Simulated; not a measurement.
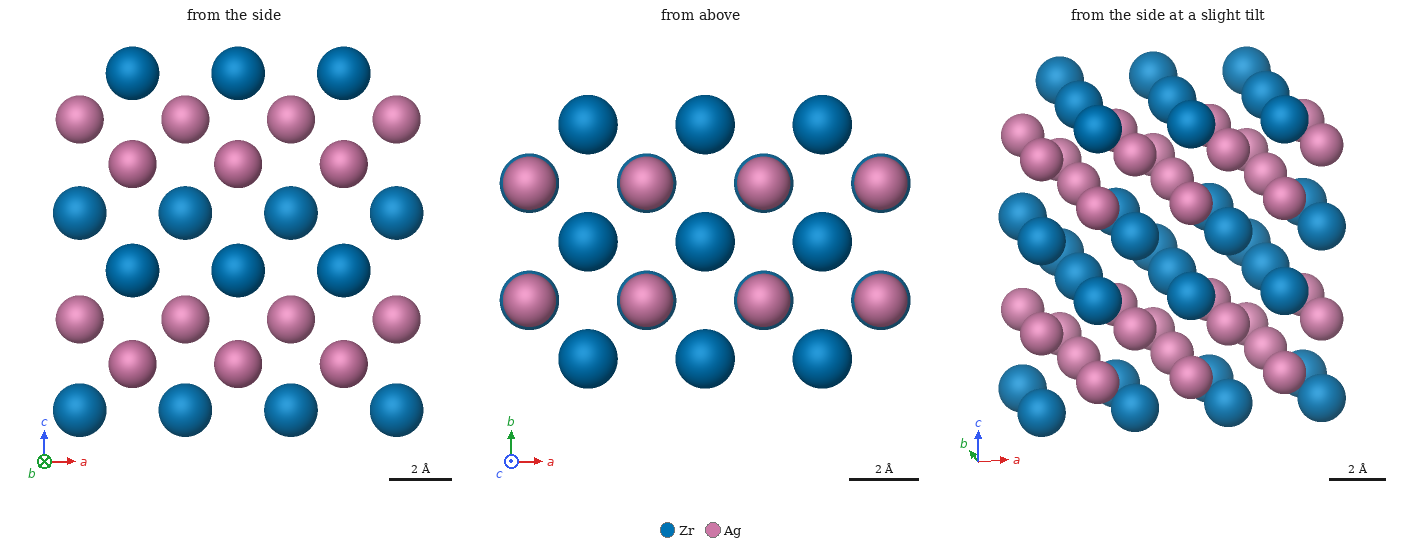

A spheres-only picture of a periodic slab, seen from the side, from above and from the side at a slight tilt. The surface normal points up in side views; the vacuum is left out. 3×2 cells are drawn in the plane, with atoms at the edges repeated.

The cell holds 4 Zr, 4 Ag. The slab was cut from bulk ZrAg (P4/nmm).

Question: What is exposed at the top and at the bottom?

Answer: The top face ends in Zr, the bottom face in Zr. The two faces are alike.

Question: Give the thickness from the bottom atom to the top atom.

Answer: About 11 Å from the lowest to the highest atom.

Question: Name the atomic layers in order from the top face down.

Answer: Eight planes: Zr / Ag / Ag / Zr / Zr / Ag / Ag / Zr.

Question: What is the orientation of the surface?

Answer: (0 0 1).

Theory: DFT PBEsol, scalar-relativistic, plane waves, PAW. Numerical settings: plane-wave cutoff 420 eV, k-points on a 10×10×1 grid, Gaussian smearing of 0.1 eV, no spin polarisation.

Question: What work functions does the calculation give?

Answer: 4.05 eV on both faces.

The model was built from a structure based on an entry of the Crystallography Open Database, from which, or from its relaxed cell, a slab was cut. The atoms were relaxed in a fixed cell with the program, DFT PBEsol, scalar-relativistic, plane waves, PAW.

Time and hardware: the PBEsol relaxation behind this (8 atoms in its input) needed 4.5 min of wall time on one thread (processor not recorded). The program was a development build.
